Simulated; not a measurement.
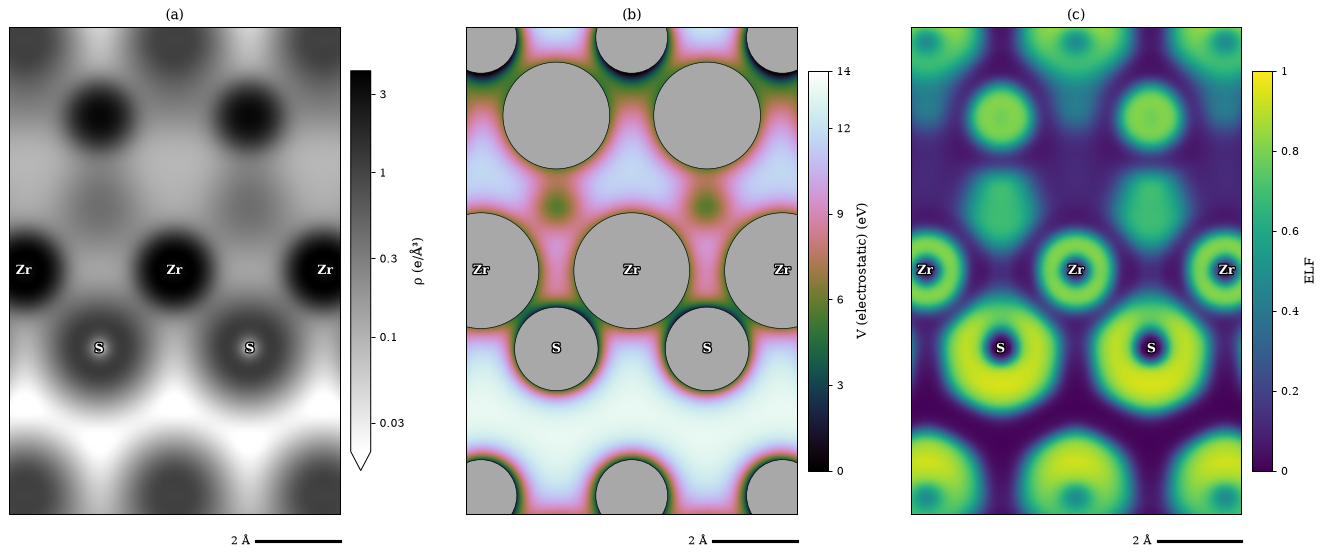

Figure 1: ZrS3. (a) valence electron density; (b) electrostatic potential (local pseudopotential plus Hartree) felt by an electron; (c) electron localisation function on the (101) plane of the conventional cell. Grey discs cover the atomic cores in the potential map.

Space group P2₁/m; a cell that goes back to a database of computed crystals (as listed there, or changed since), not necessarily the ambient phase.

The calculation used DFT PBEsol, scalar-relativistic, plane waves, PAW.

Core electrons are frozen (PAW), and the valence fields are smoothed inside the atomic spheres.

Input

```
crystal:
  lattice:
    - [5.0801100543, 0.0, 0.0120468312]
    - [0.0, 3.6016184091, 0.0]
    - [-1.1444274481, 0.0, 9.0180580273]
  atoms:
    - { symbol: Zr, position: [0.2836845979, 0.75, 0.6524595804] }
    - { symbol: Zr, position: [0.7163154021, 0.25, 0.3475404196] }
    - { symbol: S, position: [0.8825683593, 0.75, 0.1752435316] }
    - { symbol: S, position: [0.1174316407, 0.25, 0.8247564684] }
    - { symbol: S, position: [0.2379080955, 0.25, 0.4454563652] }
    - { symbol: S, position: [0.7620919045, 0.75, 0.5545436348] }
    - { symbol: S, position: [0.5267160274, 0.25, 0.8245808121] }
    - { symbol: S, position: [0.4732839726, 0.75, 0.1754191879] }
basis:
  ecutwfc: 420
kpoints:
  mp_grid: { grid: [6, 8, 4] }
  band_path:
    path:
      - [0.0, 0.0, 0.0]
      - [0.0, 0.5, 0.0]
      - [0.0, 0.5, 0.5]
      - [0.0, 0.0, 0.5]
      - [0.0, 0.0, 0.0]
      - [-0.5, 0.0, 0.5]
      - [-0.5, 0.5, 0.5]
      - [0.0, 0.5, 0.0]
      - [-0.5, 0.5, 0.0]
      - [-0.5, 0.0, 0.0]
      - [0.0, 0.0, 0.0]
    npoints: 14
hamiltonian:
  xc: pbesol
scf:
  occupations: { method: gaussian, width: 0.02 }
  n_extra_bands: 20
output:
  forces: true
  stress: true
  eigenvalues: true
  populations: true
  dos: { projected: true, de: 0.02, nscf_kmesh: { grid: [9, 12, 6] } }
  bader: true
  write_density: true
  write_potential: true
  elf: true
  volumetric_format: npy
```

Command:

```sh
dft run input.yaml --threads 2 --pin off --max-ram 5120MiB --backend cpu --events-out ev --progress --plain --runs-dir out
```

Below, planes, directions and counts refer to the conventional cell (a = 5.08 Å, b = 3.60 Å, c = 9.09 Å, α = 90.00°, β = 97.10°, γ = 90.00°).

Question: Read the bonding off the picture.

Answer:
- Atoms in the plane: Zr and S.
- Atoms just off the plane (Zr, 0.5 Å away and S, 0.5 Å away) can leave unmarked features too.
- Zr–S (2.60 Å): ρ is about 0.41 e/Å³ halfway; the ELF peaks at about 0.85 in the valence shell of S, 0.8 Å from its nucleus, and is about 0.35 at the midpoint.
- Between the atoms the lowest density in this plane is 0.02 e/Å³.
- The features right at Zr lie inside the PAW spheres, where the map follows smoothed inner orbitals and isn't to be read closely.
- Outside the cores the potential energy rises away from the atoms and is highest about 2.1 Å from the nearest atoms; its zero is arbitrary.

Cost: the PBEsol single point behind this (8 atoms in its input) took 94 s on 2 threads of Arm Neoverse V2, with a peak memory of 1.1 GiB. The host was shared, so the time is rough. The program was a development build.
